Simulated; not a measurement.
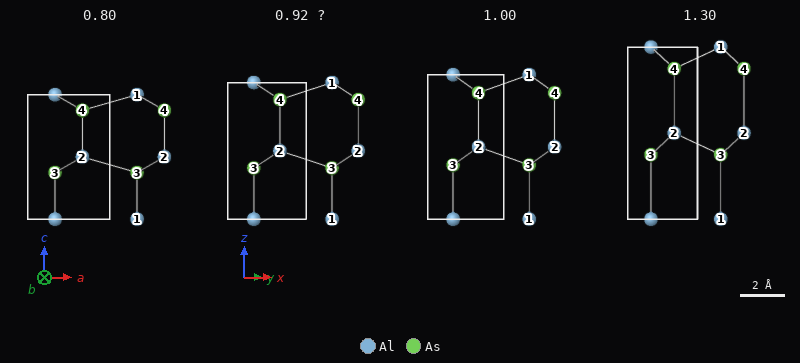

A crystal of AlAs (P6_3mc): the ratio of the cell's length along z to its lengths across, counted as 1 for the reference, is changed at fixed volume (a c/a path), with the atoms kept at their fractional coordinates. x, y and z are the Cartesian axes of the input. Style: ball-and-stick. Shown: the cell of the calculation, repeated 2 × 2 × 1 with one cell outlined, along the b axis.

Computed with DFT LDA, scalar-relativistic, plane waves, PAW. Settings: plane-wave cutoff 420 eV; k-point mesh 12 × 12 × 6; occupations gaussian; smearing width 0.05 eV; no spin polarisation. Energies (free energies at the smearing named) are counted from the cell as listed in its source, which wasn't relaxed.

| axial ratio over its reference value | ΔE (meV/atom) |
| --- | --- |
| 0.80 | 439 |
| 0.85 | 222 |
| 0.92 | ? |
| 0.96 | 13 |
| 1.00 | 0 |
| 1.05 | 16 |
| 1.10 | 60 |
| 1.20 | 202 |
| 1.30 | 387 |

Q: Fill in the missing row.

A: A straight line between the two neighbours gives 89 meV/atom. A cubic through the four nearest rows (0.80, 0.85, 0.96, 1.00) gives, with Lagrange weights, (−0.1400)(439) + (0.4655)(222) + (0.9545)(13) + (−0.2800)(0) = 54 meV/atom. The calculation gives 54 meV/atom, so the cubic is right to the digits shown and the straight line 35 meV/atom too high, as the curve bends upwards here.

The whole profile:

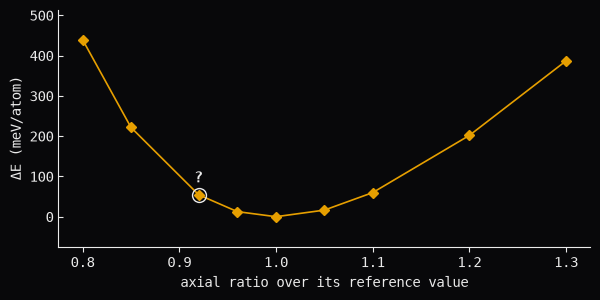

Run times: 9 of the runs behind this (LDA single point; inputs of 4 atoms) took 17 to 33 s of wall time each (median 21 s), on one thread of Intel Xeon at 2.5 GHz (Skylake/Cascade Lake). Launch command: `dft run input.yaml --threads 1 --pin off --max-ram 2560MiB --backend cpu --events-out ev --progress --plain --runs-dir out`. The hosts were shared, so the times are rough. The program was a development build.
